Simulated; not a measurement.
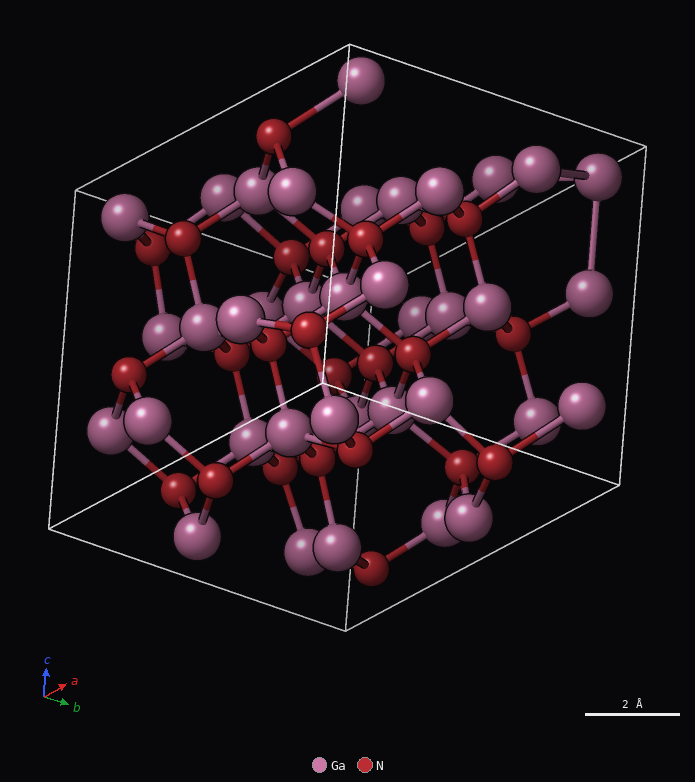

Fig. 1: The input geometry (ball-and-stick view of the cell of the calculation, seen at an oblique angle). Near neighbours in the crystal (not all of them lie inside the picture): Ga has 4 N at 1.93 to 1.97 Å; Ga has 1 Ga at 2.38 to 2.52 Å and 4 N at 1.91 to 2.29 Å; N has 4 Ga at 1.91 to 2.00 Å; N has 5 Ga at 1.95 to 2.29 Å; Ga has 6 Ga at 2.38 to 2.52 Å and 3 N at 2.03 Å.

**Run report: Ga25N24 (charge +1), geometry relaxation (part 1 of 3)**

System: Ga25N24 (defect cell, 49 atoms in the cell, total charge +1).
Method: DFT PBE, scalar-relativistic, plane waves, PAW, no spin polarisation.

The structure derives from a Materials Project entry. It belongs to a series of runs on one base structure; here: Ga interstitial, charge +1, atoms relaxed at the host's cell.

**The input**
```yaml
crystal:
  lattice:
    - [-3.2183708023, 5.5743817471, -5.2431683749]
    - [6.4367416045, 1.0e-10, -5.2431683749]
    - [-3.2183708022, -5.5743817471, -5.2431683749]
  atoms:
    - { symbol: Ga, position: [0.0052416592, 0.1739312234, 0.3397438317] }
    - { symbol: Ga, position: [0.6661256007, 0.3353289051, 0.4995075506] }
    - { symbol: Ga, position: [0.3397438317, 0.0052416592, 0.1739312234] }
    - { symbol: Ga, position: [0.1698859453, 0.8334386539, 0.4993052179] }
    - { symbol: Ga, position: [0.8334386539, 0.4993052179, 0.1698859453] }
    - { symbol: Ga, position: [0.4995075506, 0.6661256007, 0.3353289051] }
    - { symbol: Ga, position: [0.1739312234, 0.3397438317, 0.0052416592] }
    - { symbol: Ga, position: [0.8230717985, 0.0035932864, 0.6426169233] }
    - { symbol: Ga, position: [0.4993052179, 0.1698859453, 0.8334386539] }
    - { symbol: Ga, position: [0.0035932864, 0.6426169233, 0.8230717985] }
    - { symbol: Ga, position: [0.6426169233, 0.8230717985, 0.0035932864] }
    - { symbol: Ga, position: [0.3353289051, 0.4995075506, 0.6661256007] }
    - { symbol: Ga, position: [0.0131813869, 0.8452260039, 0.1808352842] }
    - { symbol: Ga, position: [0.6657565266, 0.0022968985, 0.3325183021] }
    - { symbol: Ga, position: [0.3325183021, 0.6657565266, 0.0022968985] }
    - { symbol: Ga, position: [0.1692226691, 0.5017421955, 0.3343994481] }
    - { symbol: Ga, position: [0.8452260039, 0.1808352842, 0.0131813869] }
    - { symbol: Ga, position: [0.5017421955, 0.3343994481, 0.1692226691] }
    - { symbol: Ga, position: [0.1808352842, 0.0131813869, 0.8452260039] }
    - { symbol: Ga, position: [0.8324293307, 0.6659517123, 0.4969409927] }
    - { symbol: Ga, position: [0.4969409927, 0.8324293307, 0.6659517123] }
    - { symbol: Ga, position: [0.0022968985, 0.3325183021, 0.6657565266] }
    - { symbol: Ga, position: [0.6659517123, 0.4969409927, 0.8324293307] }
    - { symbol: Ga, position: [0.3343994481, 0.1692226691, 0.5017421955] }
    - { symbol: "N", position: [0.8753235488, 0.0498393759, 0.2250217582] }
    - { symbol: "N", position: [0.5409993369, 0.2086276201, 0.3760415478] }
    - { symbol: "N", position: [0.2250217582, 0.8753235488, 0.0498393759] }
    - { symbol: "N", position: [0.0421773774, 0.7071847408, 0.3768181932] }
    - { symbol: "N", position: [0.7071847408, 0.3768181932, 0.0421773774] }
    - { symbol: "N", position: [0.3760415478, 0.5409993369, 0.2086276201] }
    - { symbol: "N", position: [0.0498393759, 0.2250217582, 0.8753235488] }
    - { symbol: "N", position: [0.7012879164, 0.8698645074, 0.5356536368] }
    - { symbol: "N", position: [0.3768181932, 0.0421773774, 0.7071847408] }
    - { symbol: "N", position: [0.8698645074, 0.5356536368, 0.7012879164] }
    - { symbol: "N", position: [0.5356536368, 0.7012879164, 0.8698645074] }
    - { symbol: "N", position: [0.2086276201, 0.3760415478, 0.5409993369] }
    - { symbol: "N", position: [0.2094947287, 0.0430339197, 0.3783513174] }
    - { symbol: "N", position: [0.874227523, 0.2121131544, 0.5426200311] }
    - { symbol: "N", position: [0.5426200311, 0.874227523, 0.2121131544] }
    - { symbol: "N", position: [0.3738511849, 0.7070218968, 0.541398749] }
    - { symbol: "N", position: [0.0430339197, 0.3783513174, 0.2094947287] }
    - { symbol: "N", position: [0.7070218968, 0.541398749, 0.3738511849] }
    - { symbol: "N", position: [0.3783513174, 0.2094947287, 0.0430339197] }
    - { symbol: "N", position: [0.0338794029, 0.8675175842, 0.7002039228] }
    - { symbol: "N", position: [0.7002039228, 0.0338794029, 0.8675175842] }
    - { symbol: "N", position: [0.2121131544, 0.5426200311, 0.874227523] }
    - { symbol: "N", position: [0.8675175842, 0.7002039228, 0.0338794029] }
    - { symbol: "N", position: [0.541398749, 0.3738511849, 0.7070218968] }
    - { symbol: Ga, position: [0.9196001229, 0.9196001229, 0.9196001229] }
  host:
    lattice:
      - [3.2183708022, 0.0, 0.0]
      - [-1.6091854011, 2.7871908735, 0.0]
      - [0.0, 0.0, 5.2431683749]
    atoms:
      - { symbol: Ga, position: [0.6666666667, 0.3333333333, 0.4991348583] }
      - { symbol: Ga, position: [0.3333333333, 0.6666666667, 0.9991348583] }
      - { symbol: "N", position: [0.6666666667, 0.3333333333, 0.8758651417] }
      - { symbol: "N", position: [0.3333333333, 0.6666666667, 0.3758651417] }
total_charge: 1
basis:
  ecutwfc: 420
  xc_grid: 2
kpoints:
  mp_grid: { grid: [2, 2, 2], shift: [0.5, 0.5, 0.5] }
hamiltonian:
  xc: pbe
scf:
  occupations: { method: gaussian, width: 0.01 }
output:
  forces: true
  stress: false
  eigenvalues: true
  charged_corrections:
    defect_position: [0.94444444, 0.94444444, 0.94444444]
    epsilon: [[10.4937, 0.0, 0.0], [0.0, 10.4937, 0.0], [0.0, 0.0, 11.6909]]
relax:
  adjacent_minimum: "off"
  f_tol: 0.025
  max_steps: 45
```

Run on 4 threads of an x86-64 CPU, shared host.

Run as:
```bash
dft run input.yaml --threads 4 --pin off --max-ram 6144MiB --backend cpu --events-out ev --progress --plain --runs-dir out
```

**Output**
```
Engine: dft, x86_64-unknown-linux-gnu
Pseudopotentials: kind: paw
Pseudopotential: Ga, paw, valence charge 13, recommended cutoff 420 eV (normal), Ga.paw
Pseudopotential: N, paw, valence charge 5, recommended cutoff 420 eV (normal), N.paw
Functional definition: PBE
  parameter kappa = 0.804
  parameter beta = 0.06672455060314922
  exchange = pbe_x(kappa = kappa, mu = beta*pi^2/3)
  correlation = pbe_c(beta = beta)
Crystal: 49 atoms, lattice volume = 564.388 Å³
Basis set: ecut = 420 eV, 11057 PW (Γ), exchange–correlation on 120×120×120 points (8 copies of the dense FFT grid, shifted against one another)
Bands: 271, of which v1, the nominal top of the filled ones, is band 222 counted from 1 (221 counted from 0)
Symmetry: 3 space group operations
Space group: R3 (ITA 146), of the structure as read, at distance tolerance 8.3e-5 Å
k-points: 2 of 8 (time reversal used)
Non-local potential: Ga, projectors of the file, l = 0: 2, l = 1: 2, l = 2: 3, l = 3: 1
Non-local potential: N, projectors of the file, l = 0: 2, l = 1: 2, l = 2: 1
PAW form: soft (Blöchl's): semilocal exchange-correlation on the pseudo side does not see the compensation charge
PAW one-centre angular grid: Ga, 590 points (default); XC on 64 Gauss nodes
PAW one-centre angular grid: N, 110 points (default); XC on 64 Gauss nodes
Initial density: superposition of atomic densities (neutral atoms scaled as one to the charged cell's electrons: chi_scale 0, normalization atom), corrected by the library's trained network
Initial wavefunctions: pseudopotential atomic-orbital guess
Functional: x = pbe(κ = 0.804, μ = 0.2195149727645171), c = pbe(β = 0.06672455060314922)
SCF iter   1: F=—  HF=-103817.655110 eV  |F-HF|=—  |Δ(HF+E_count)|=         —  Δρ=1.15e-2  dr2=5.70e-1  ethr=1.77e-3  ⟨swp⟩=6.0  Hψ=1989  notcnv=0
preconditioner: auto → Resta (q_TF=auto, 2.621 Å⁻¹)  ε∞=4.9  [insulator: Δε(μ)=1.460 eV  Ē_g=16.608 eV  σ=0.010 eV  W_gap=1.00  n_scr=166 (ndim 8)  ℏωp=32.9 eV  f_vac=0.009  D(μ)=0.00/eV (n_scr^D=0)  ε∞_Penn≈4.9]
SCF iter   2: F=—  HF=-103817.489985 eV  |F-HF|=—  |Δ(HF+E_count)|=   1.65e-1  Δρ=4.10e-3  dr2=1.20e-1  ethr=1.28e-4  ⟨swp⟩=2.0  Hψ=1028  notcnv=0  defer=90
SCF iter   3: F=—  HF=-103817.450371 eV  |F-HF|=—  |Δ(HF+E_count)|=   3.96e-2  Δρ=1.78e-3  dr2=2.56e-2  ethr=2.70e-5  ⟨swp⟩=2.0  Hψ=876  notcnv=0  defer=90
SCF iter   4: F=—  HF=-103817.444288 eV  |F-HF|=—  |Δ(HF+E_count)|=   6.08e-3  Δρ=6.88e-4  dr2=2.68e-3  ethr=5.77e-6  ⟨swp⟩=2.5  Hψ=894  notcnv=0  defer=90
SCF iter   5: F=—  HF=-103817.444488 eV  |F-HF|=—  |Δ(HF+E_count)|=   2.00e-4  Δρ=1.28e-4  dr2=1.15e-4  ethr=6.03e-7  ⟨swp⟩=2.0  Hψ=985  notcnv=0  defer=90
SCF iter   6: F=—  HF=-103817.444493 eV  |F-HF|=—  |Δ(HF+E_count)|=   4.70e-6  Δρ=7.25e-5  dr2=2.44e-5  ethr=2.58e-8  ⟨swp⟩=3.0  Hψ=900  notcnv=0  defer=90
SCF iter   7: F=-103817.444498 eV  HF=-103817.444494 eV  |F-HF|=3.85e-6  |Δ(HF+E_count)|=   6.84e-7  Δρ=2.44e-5  dr2=3.45e-6  ethr=3.52e-9  ⟨swp⟩=11.5  Hψ=2941  notcnv=0
SCF 1 converged in 7 iterations: F = -103817.444498 eV  dr2 = 3.45e-6
  greatest PAW one-centre occupation: 0.995 electrons in one spin orbital (limit 2), on the Ga atom at site 7 (counted from 0), in its partial waves of l = 2
relax step   1: F+E_penalty+E_count = -103817.44449756 eV  Δ(F+E_penalty+E_count) = +0.000e0 eV  max|allowed force component| = 1.374e-1 eV/Å  Δτ_max = 0.0000 Å  (7 SCF iters, dr2 threshold 1.56e-5 eV, accepted)
Initial density: handed on by an earlier stage of this run
Initial wavefunctions: those handed on with the density
iter 1 solved again at ethr=1.43e-7 eV; its pass at ethr=3.10e-3 eV (dr2=6.33e-4 eV) is discarded
SCF iter   1: F=—  HF=-103817.448629 eV  |F-HF|=—  |Δ(HF+E_count)|=         —  Δρ=5.41e-4  dr2=6.43e-4  ethr=1.43e-7  ⟨swp⟩=2.0  Hψ=1376  notcnv=0  defer=89
preconditioner: auto → Resta (q_TF=auto, 2.621 Å⁻¹)  ε∞=5.0  [insulator: Δε(μ)=1.231 eV  Ē_g=16.413 eV  σ=0.010 eV  W_gap=1.00  n_scr=166 (ndim 8)  ℏωp=32.9 eV  f_vac=0.013  D(μ)=0.00/eV (n_scr^D=0)  ε∞_Penn≈5.0]
SCF iter   2: F=—  HF=-103817.448108 eV  |F-HF|=—  |Δ(HF+E_count)|=   5.21e-4  Δρ=2.72e-4  dr2=1.63e-4  ethr=1.43e-7  ⟨swp⟩=2.5  Hψ=716  notcnv=0  defer=89
SCF iter   3: F=—  HF=-103817.448086 eV  |F-HF|=—  |Δ(HF+E_count)|=   2.18e-5  Δρ=6.78e-5  dr2=2.64e-5  ethr=3.67e-8  ⟨swp⟩=2.0  Hψ=883  notcnv=0  defer=89
SCF iter   4: F=—  HF=-103817.448082 eV  |F-HF|=—  |Δ(HF+E_count)|=   3.57e-6  Δρ=1.90e-5  dr2=2.46e-6  ethr=5.94e-9  ⟨swp⟩=2.0  Hψ=894  notcnv=0  defer=89
SCF iter   5: F=-103817.448082 eV  HF=-103817.448082 eV  |F-HF|=3.21e-7  |Δ(HF+E_count)|=   4.80e-8  Δρ=7.33e-6  dr2=3.55e-7  ethr=2.66e-10  ⟨swp⟩=9.0  Hψ=2355  notcnv=0
SCF 2 converged in 5 iterations: F = -103817.448082 eV  dr2 = 3.55e-7
  greatest PAW one-centre occupation: 0.995 electrons in one spin orbital (limit 2), on the Ga atom at site 10 (counted from 0), in its partial waves of l = 2
relax step   2: F+E_penalty+E_count = -103817.44808201 eV  Δ(F+E_penalty+E_count) = -3.584e-3 eV  max|allowed force component| = 6.916e-2 eV/Å  Δτ_max = 0.0042 Å  (5 SCF iters, dr2 threshold 1.18e-6 eV, accepted)
SCF iter   1: F=—  HF=-103817.449543 eV  |F-HF|=—  |Δ(HF+E_count)|=         —  Δρ=2.36e-4  dr2=2.53e-4  ethr=4.38e-7  ⟨swp⟩=2.0  Hψ=1093  notcnv=0  defer=89
preconditioner: auto → Resta (q_TF=auto, 2.621 Å⁻¹)  ε∞=5.0  [insulator: Δε(μ)=1.218 eV  Ē_g=16.415 eV  σ=0.010 eV  W_gap=1.00  n_scr=166 (ndim 8)  ℏωp=32.9 eV  f_vac=0.013  D(μ)=0.00/eV (n_scr^D=0)  ε∞_Penn≈5.0]
SCF iter   2: F=—  HF=-103817.449491 eV  |F-HF|=—  |Δ(HF+E_count)|=   5.18e-5  Δρ=1.19e-4  dr2=6.23e-5  ethr=5.70e-8  ⟨swp⟩=2.0  Hψ=626  notcnv=0  defer=89
SCF iter   3: F=—  HF=-103817.449031 eV  |F-HF|=—  |Δ(HF+E_count)|=   4.61e-4  Δρ=4.35e-5  dr2=1.03e-5  ethr=1.40e-8  ⟨swp⟩=2.0  Hψ=887  notcnv=0  defer=89
SCF iter   4: F=—  HF=-103817.449029 eV  |F-HF|=—  |Δ(HF+E_count)|=   1.89e-6  Δρ=1.15e-5  dr2=6.14e-7  ethr=2.32e-9  ⟨swp⟩=2.0  Hψ=894  notcnv=0  defer=89
SCF iter   5: F=—  HF=-103817.449029 eV  |F-HF|=—  |Δ(HF+E_count)|=   6.58e-8  Δρ=4.71e-6  dr2=1.25e-7  ethr=2.25e-11  ⟨swp⟩=8.0  Hψ=2395  notcnv=0
SCF iter   6: F=-103817.449029 eV  HF=-103817.449029 eV  |F-HF|=2.60e-9  |Δ(HF+E_count)|=   2.80e-8  Δρ=1.24e-6  dr2=9.05e-9  ethr=2.25e-11  ⟨swp⟩=4.0  Hψ=1669  notcnv=0
SCF 3 converged in 6 iterations: F = -103817.449029 eV  dr2 = 9.05e-9
  greatest PAW one-centre occupation: 0.995 electrons in one spin orbital (limit 2), on the Ga atom at site 9 (counted from 0), in its partial waves of l = 2
relax step   3: F+E_penalty+E_count = -103817.44902877 eV  Δ(F+E_penalty+E_count) = -9.468e-4 eV  max|allowed force component| = 1.230e-2 eV/Å  Δτ_max = 0.0032 Å  (6 SCF iters, accepted)
```

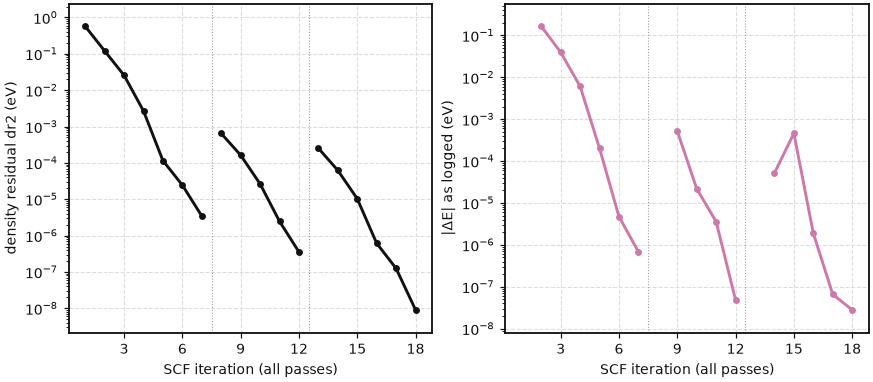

Fig. 2: Convergence of the self-consistent field: density residual dr2 and size of the energy change against the SCF iteration. The dotted lines part the SCF passes of the relaxation: geometry steps, rejected trials and re-solves on a re-selected basis. The passes take 7, 5 and 6 iterations.

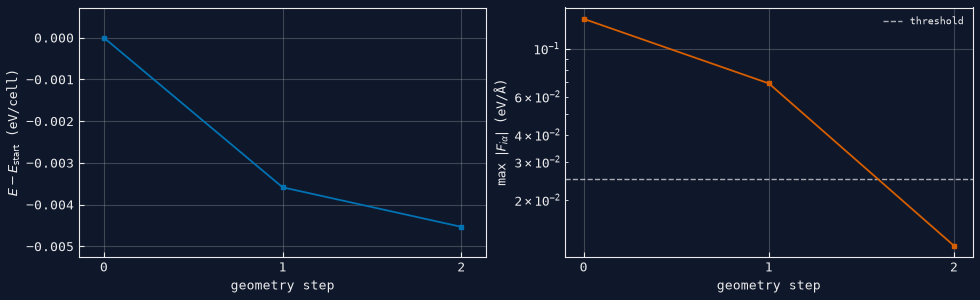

Fig. 3: Progress of the relaxation, step by step (the first geometry is step 0 here and step 1 in the log). The largest moves, 0.007 Å, are those of N44, N45 and N47. Largest moves by element: N 0.007 Å, Ga 0.004 Å. The cell stays as it was. Distances before and after: Ga13–N28 1.917 → 1.910 Å, N44–Ga49 2.034 → 2.029 Å. Over 2 geometry steps the energy falls by 4.5 meV per cell of the calculation. The largest force component goes from 0.14 to 0.012 eV/Å. (Atoms are counted from 1 in the order of the input.)

```
SCF converged after 6 iterations
Free energy (F): -103817.449029 eV
Harris-Foulkes:  -103817.449029 eV  (|F-HF|=2.60e-9)
Internal energy: -103817.449029 eV  (E = F + TS)
E sigma→0 (E₀):  -103817.449029 eV
Fermi energy:    12.101985 eV
--- Per-component energies (eV) ---
  E_band       = -151.532280
  E_kinetic    = 6032.406609
  E_local      = -48878.854384  (includes V_loc(G=0)·N_el)
  E_nonlocal   = 11806.874266
  E_hartree    = 22528.429506
  E_xc         = -3151.971671
  E_vxc        = -3266.379972  (∫ρ·V_xc dr)
  E_paw        = -52872.834870  (= ΣΔE_a)
  E_vpaw       = -10902.436510  (= ΣTr[D̂ρ^β])
  E_aug_tail   = 0.000772  (compensation charges beyond the density's cutoff)
  E_ewald      = -39281.499257
  E_smearing   = -0.000000  (= −TS)
  E_closure    = -0.000000  (closes the sum)
  E_deformation_potential = 18.016165  (in the stress; not in F)
  Σ components = -103817.449029   (vs F -103817.449029, Δ=0.00e0)
--- Forces (eV/Å), atoms counted from 1 ---
  atom   1  Ga     0.00146563    -0.00045402     0.00033618
  atom   2  Ga    -0.00300555     0.00327909    -0.00248598
  atom   3  Ga    -0.00112601    -0.00104226     0.00033618
  atom   4  Ga    -0.00082986     0.00171123    -0.00642576
  atom   5  Ga    -0.00106704    -0.00157430    -0.00642576
  atom   6  Ga     0.00434255     0.00096333    -0.00248598
  atom   7  Ga    -0.00033962     0.00149628     0.00033618
  atom   8  Ga    -0.00191439    -0.00041505    -0.00398731
  atom   9  Ga     0.00189690    -0.00013693    -0.00642576
  atom  10  Ga     0.00131664    -0.00145038    -0.00398731
  atom  11  Ga     0.00059775     0.00186543    -0.00398731
  atom  12  Ga    -0.00133700    -0.00424243    -0.00248598
  atom  13  Ga     0.00435116     0.00312982    -0.00950648
  atom  14  Ga    -0.00157414    -0.00017377    -0.00129773
  atom  15  Ga     0.00063658     0.00145014    -0.00129773
  atom  16  Ga    -0.00386802    -0.00057310    -0.00236757
  atom  17  Ga    -0.00488608     0.00220330    -0.00950648
  atom  18  Ga     0.00243033    -0.00306326    -0.00236757
  atom  19  Ga     0.00053493    -0.00533312    -0.00950648
  atom  20  Ga    -0.00282858    -0.00365603    -0.00485453
  atom  21  Ga    -0.00175193     0.00427764    -0.00485453
  atom  22  Ga     0.00093757    -0.00127636    -0.00129773
  atom  23  Ga     0.00458051    -0.00062160    -0.00485453
  atom  24  Ga     0.00143769     0.00363635    -0.00236757
  atom  25  N      0.00010098    -0.00170917    -0.00075439
  atom  26  N     -0.00067946    -0.00265166     0.00088601
  atom  27  N     -0.00153067     0.00076713    -0.00075439
  atom  28  N      0.00145383    -0.00050751     0.00459725
  atom  29  N     -0.00028740     0.00151281     0.00459725
  atom  30  N     -0.00195667     0.00191426     0.00088601
  atom  31  N      0.00142969     0.00094203    -0.00075439
  atom  32  N      0.00287753    -0.00104444     0.00478182
  atom  33  N     -0.00116644    -0.00100530     0.00459725
  atom  34  N     -0.00053425     0.00301423     0.00478182
  atom  35  N     -0.00234328    -0.00196979     0.00478182
  atom  36  N      0.00263614     0.00073740     0.00088601
  atom  37  N     -0.00210028    -0.00015342     0.00216595
  atom  38  N      0.00077605    -0.00039326     0.00180045
  atom  39  N     -0.00072860    -0.00047545     0.00180045
  atom  40  N      0.00164926    -0.00029838     0.00433646
  atom  41  N      0.00118301    -0.00174218     0.00216595
  atom  42  N     -0.00056623     0.00157749     0.00433646
  atom  43  N      0.00091727     0.00189560     0.00216595
  atom  44  N     -0.00005636    -0.00421736     0.01230013
  atom  45  N     -0.00362416     0.00215749     0.01230013
  atom  46  N     -0.00004746     0.00086871     0.00180045
  atom  47  N      0.00368052     0.00205987     0.01230013
  atom  48  N     -0.00108304    -0.00127911     0.00433646
  atom  49  Ga     0.00000000    -0.00000000     0.00134610
  max |Σ_I F_I| component: 8.04e-5 eV/Å
--- Charged-cell corrections in eV (Makov–Payne, q = +1.000 e, ε = [10.494, 10.494, 11.691]) ---
  F (periodic)     = -103817.449029  (uncorrected; the corrections below are reported, never added to it)
  E_corr1          = +0.227363  (monopole, q²α_M/2ε̄L, of the cell on which ε is isotropic)
  F Makov-Payne    = -103817.221665  (F + E_corr1; no measured alignment; for a localised charge, not one spread in a band: unchecked)
  no potential alignment in this run, which stands beside a crystal: run the host's input off dft write-host-input, and read the two finished runs by dft place-levels (neither reads a slab, a wire or a sheet, whose cell leaves a vacuum)
--- Band table (eV) ---
```

Run time: the PBE relaxation behind this (49 atoms in its input) took 42 s of wall time on 4 threads (processor not recorded). The program was a development build.
